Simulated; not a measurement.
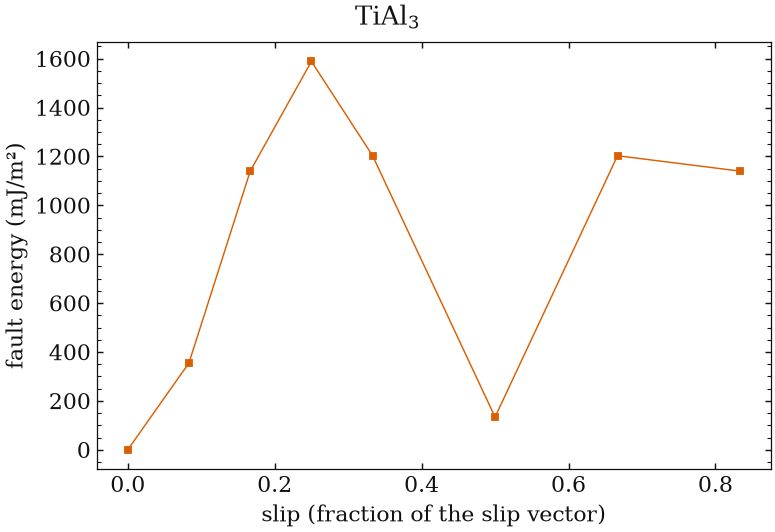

The plot gives the computed fault energy against slip for TiAl₃, space group I4/mmm (No. 139).

The given structure:
```yaml
crystal:
  lattice:
    - [-3.84535, 0.00000, 0.00000]
    - [0.00000, -3.84535, 0.00000]
    - [0.00000, 0.00000, 17.24562]
  atoms:
    - { symbol: Ti, position: [0.00000, 0.00000, 0.43750] }
    - { symbol: Ti, position: [0.50000, 0.50000, 0.18750] }
    - { symbol: Ti, position: [0.00000, 0.00000, 0.93750] }
    - { symbol: Ti, position: [0.50000, 0.50000, 0.68750] }
    - { symbol: Al, position: [0.50000, 0.50000, 0.43750] }
    - { symbol: Al, position: [0.00000, 0.00000, 0.18750] }
    - { symbol: Al, position: [0.50000, 0.50000, 0.93750] }
    - { symbol: Al, position: [0.00000, 0.00000, 0.68750] }
    - { symbol: Al, position: [0.50000, 0.00000, 0.31250] }
    - { symbol: Al, position: [0.00000, 0.50000, 0.06250] }
    - { symbol: Al, position: [0.50000, 0.00000, 0.81250] }
    - { symbol: Al, position: [0.00000, 0.50000, 0.56250] }
    - { symbol: Al, position: [0.00000, 0.50000, 0.31250] }
    - { symbol: Al, position: [0.50000, 0.00000, 0.06250] }
    - { symbol: Al, position: [0.00000, 0.50000, 0.81250] }
    - { symbol: Al, position: [0.50000, 0.00000, 0.56250] }
```

How it was computed, with an electronic-structure code: rigid slide of a crystal across a plane by tilting cell vector c, one fault a cell, unrelaxed, by plane-wave density functional theory with PAW datasets, free energies less that of the undisturbed cell; scalar-relativistic. Level: PBE, no spin polarisation.

```
          setting                                        value
      wave cutoff                                       420 eV
           k mesh                                      12×12×3
      occupations                                     Gaussian
   smearing width                                      0.15 eV
          k shift                       (0, 0, 0) (mesh steps)
            start                                      relaxed
height of the cut                0 (fraction of cell vector c)
      slip vector  (1, -1) (multiples of cell vectors a and b)
```

The points at slip 0.6667 and 0.8333 follow from computed ones by symmetry.

From this curve and the settings, what does the calculation give for the shear traction at the same points?

The shear traction goes from 0.00 GPa at slip 0.0000 to −16.97 GPa at 0.8333, not monotonically, with a high of 16.97 GPa at 0.1667.

```tsv
slip (fraction of the slip vector)	shear traction (GPa)
0.0000	0.00
0.0833	14.63
0.1667	16.97
0.2500	0.56
0.3333	-15.31
0.5000	0.00
0.6667	15.31
0.8333	-16.97
```

Cost: 6 of the runs behind this (PBE single point; inputs of 16 atoms) took 47 to 89 s of wall time each (median 87 s), on 2 threads of Intel Xeon Platinum 8259CL (Skylake/Cascade Lake). Launch command: `dft run input.yaml --threads 2 --pin off --max-ram 5120MiB --backend cpu --events-out ev --progress --plain --runs-dir out`. The hosts were shared with other jobs. The program was a development build.
